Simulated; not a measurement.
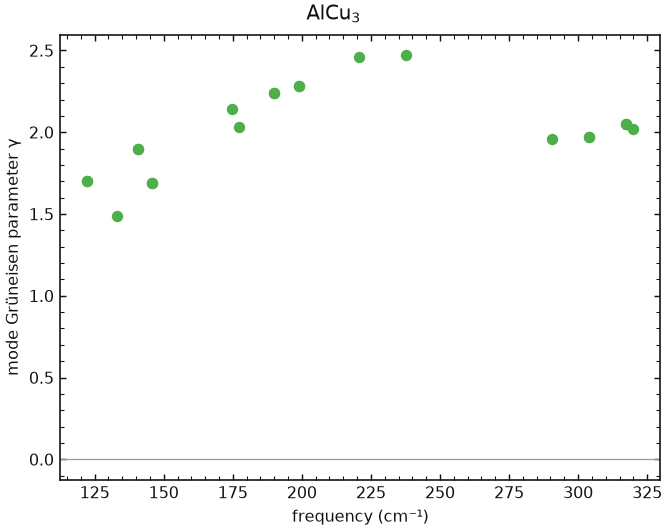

Figure. Mode Grüneisen parameters against frequency for AlCu₃, space group P6_3/mmc (No. 194).

They run from 1.49 to 2.47; none is negative, so every mode shown stiffens under compression.

Calculation: mode Grüneisen parameters, minus d ln(frequency) over d ln(volume), from cells at 0.98 and 1.02 times the rest volume with shape and atoms relaxed, modes matched by rank; plane waves with PAW datasets, Γ-centred k mesh. Level: LDA, no spin polarisation.

wave cutoff 420 eV; k mesh 12×12×8; occupations Fermi–Dirac; smearing width 0.15 eV; phonon method linear response; q mesh 1×1×1.

The given structure:
```yaml
crystal:
  lattice:
    - [5.08346, 0.00000, 0.00000]
    - [-2.54173, 4.40240, 0.00000]
    - [0.00000, 0.00000, 4.12767]
  atoms:
    - { symbol: Al, position: [0.66667, 0.33333, 0.25000] }
    - { symbol: Al, position: [0.33333, 0.66667, 0.75000] }
    - { symbol: Cu, position: [0.33033, 0.16516, 0.75000] }
    - { symbol: Cu, position: [0.83484, 0.16516, 0.75000] }
    - { symbol: Cu, position: [0.83484, 0.66967, 0.75000] }
    - { symbol: Cu, position: [0.66967, 0.83484, 0.25000] }
    - { symbol: Cu, position: [0.16516, 0.83484, 0.25000] }
    - { symbol: Cu, position: [0.16516, 0.33033, 0.25000] }
```

Limits of the calculation: metal sensitive to the k mesh.

Timing: 5 of the runs behind this took 54 s to 22 min of wall time each (median 69 s), on 2 threads of Intel Xeon Platinum 8259CL (Skylake/Cascade Lake) or virtual AMD Turin (Zen 5). The hosts were shared, so the times are rough. The program was a development build.
